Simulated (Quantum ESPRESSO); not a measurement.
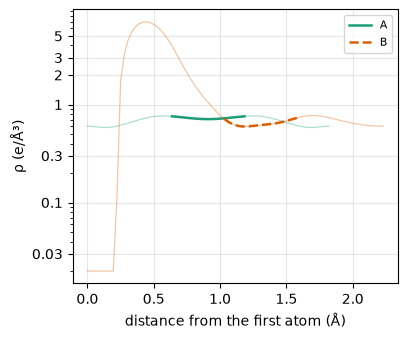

ReB2. Valence pseudo-density along straight lines between neighbouring atoms. Thin, pale parts lie inside the atomic spheres.

Space group P6₃/mmc; computed pressure about −3 GPa in this cell.

Theory: Kohn-Sham DFT of a periodic cell, PBEsol, GBRV 1.5 PBEsol (Quantum ESPRESSO).

Core electrons are replaced by pseudopotentials, and the valence fields are smoothed inside the atomic spheres.

```yaml
crystal:
  lattice:
    - [2.90000, 0.00000, 0.00000]
    - [-1.45000, 2.51147, 0.00000]
    - [0.00000, 0.00000, 7.47800]
  atoms:
    - { symbol: Re, position: [0.66667, 0.33333, 0.75000] }
    - { symbol: Re, position: [0.33333, 0.66667, 0.25000] }
    - { symbol: B, position: [0.66667, 0.33333, 0.45200] }
    - { symbol: B, position: [0.33333, 0.66667, 0.95200] }
    - { symbol: B, position: [0.66667, 0.33333, 0.04800] }
    - { symbol: B, position: [0.33333, 0.66667, 0.54800] }
```

Which curve belongs to which contact (B–B and Re–B)? The first atom named is at distance zero.

Answer. Curve A: B–B (1.82 Å): the density is about 0.71 e/Å³ at the midpoint. Curve B: Re–B (2.23 Å): ρ at the midpoint is about 0.62 e/Å³.

Cost: the PBEsol single point behind this (6 atoms in its input) needed 34 s of wall time on 2 MPI ranks of Arm Neoverse V2. The host was shared with other jobs. The version of Quantum ESPRESSO was 7.5.
